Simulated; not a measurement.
Consider SrZn2.

Input

```
crystal:
  lattice:
    - [-2.3895, 3.8975, 3.91]
    - [2.3895, -3.8975, 3.91]
    - [2.3895, 3.8975, -3.91]
  atoms:
    - { symbol: Sr, position: [0.302, 0.052, 0.25] }
    - { symbol: Sr, position: [0.698, 0.948, 0.75] }
    - { symbol: Zn, position: [0.274, 0.335, 0.939] }
    - { symbol: Zn, position: [0.896, 0.335, 0.561] }
    - { symbol: Zn, position: [0.726, 0.665, 0.061] }
    - { symbol: Zn, position: [0.104, 0.665, 0.439] }
basis:
  ecutwfc: 420
kpoints:
  mp_grid: { grid: [10, 10, 10] }
hamiltonian:
  xc: pbesol
scf:
  occupations: { method: gaussian, width: 0.1 }
output:
  forces: true
  stress: true
  eigenvalues: true
  write_density: true
  write_potential: true
  elf: true
  volumetric_format: npy
relax:
  adjacent_minimum: "off"
  f_tol: 0.005
  max_steps: 80
  cell: { stress_tol: 0.05 }
```

Command:

```sh
dft run input.yaml --threads 1 --pin off --max-ram 2560MiB --backend cpu --events-out ev --progress --plain --runs-dir out
```

Below, planes, directions and counts refer to the conventional cell (a = 4.69 Å, b = 7.61 Å, c = 7.58 Å, α = 90.00°, β = 90.00°, γ = 90.00°).

The fields are those of the run's last geometry, not of the input's.

Space group Imma.

These are results of DFT PBEsol, scalar-relativistic, plane waves, PAW, not measurements.

What will maps of the valence pseudo-density and electron localisation function show?

Answer. Zn–Zn (2.69 Å): ρ is about 0.24 e/Å³ halfway; the ELF is about 0.35 at the midpoint.
Zn–Zn (2.74 Å): the density is about 0.21 e/Å³ at the midpoint; the ELF is about 0.35 at the midpoint.
Sr–Zn (3.24 Å): the density is about 0.11 e/Å³ at the midpoint; the ELF is about 0.15 at the midpoint (no shared electron pair shows on this line).

Metal or insulator at this level of theory?

Answer. It has no gap at the Fermi level in this calculation.

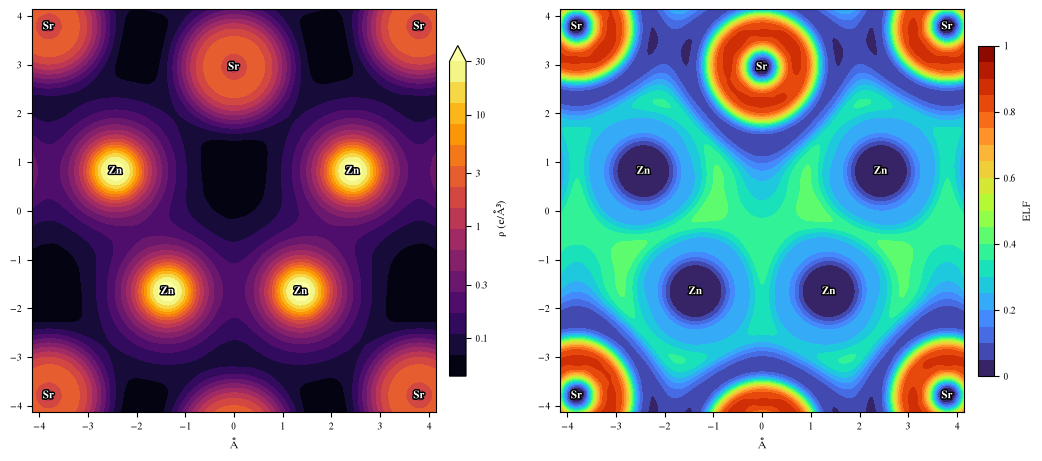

Computed valence pseudo-density and electron localisation function on the (100) plane of the conventional cell, in this order. 

Timing: a run of the PBEsol cell relaxation behind this (6 atoms in its input) needed 6.8 min of wall time on one thread of AMD EPYC 7R32 (Zen 2), with a peak memory of 1 GiB. The host was shared, so the time is rough. The program was a development build.
